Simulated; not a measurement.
```
Ti Al
1.0
     2.80770    0.00000    0.00000
     0.00000    2.80770    0.00000
     0.00000    0.00000    4.05252
Ti Al
1 1
Cartesian
  0.0000 0.0000 0.0000
  1.4038 1.4038 2.0263
```

Space group P4/mmm.

Theory: Kohn-Sham DFT of a periodic cell, PBE, built-in PAW.

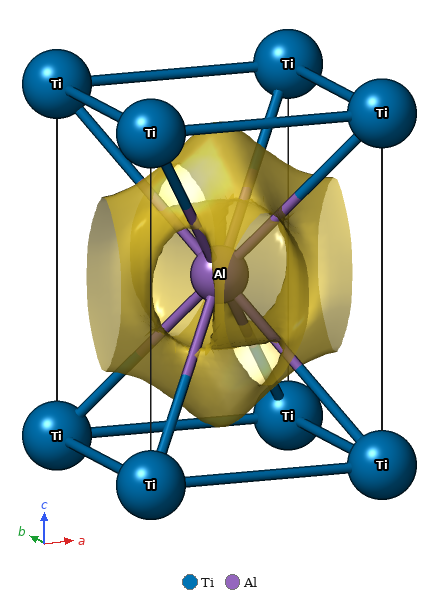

TiAl. Isosurface of the electron localisation function at 0.6 (yellow), seen slightly off an axis. Only the valence region is drawn (cores and ρ < 0.01 e/Å³ removed). Sticks mark near contacts.

Core electrons are frozen (PAW), and the valence fields are smoothed inside the atomic spheres.

> Describe the localisation domains.

The ELF exceeds this value in sheets that run through the cell in two directions, counted in one cell of 2 atoms. Any copies at cell faces, edges or corners count once.

Values along some short contacts:
Ti–Ti (2.81 Å): the ELF is about 0.30 at the midpoint; no localised pair shows between them. Al–Al (2.81 Å): the ELF peaks at about 0.70 between the atoms.

> Does the calculation make it a metal, or give it a gap?

It is metallic or semimetallic at this level of theory: no gap opens.

Time and hardware: the PBE cell relaxation behind this (2 atoms in its input) needed 3.7 s on 2 threads of Arm Neoverse V2, with a peak memory of 0.31 GiB. The command was `dft run input.yaml --threads 2 --pin off --max-ram 5632MiB --backend cpu --events-out ev --progress --plain --runs-dir out`. The host was shared with other jobs. The program was a development build.
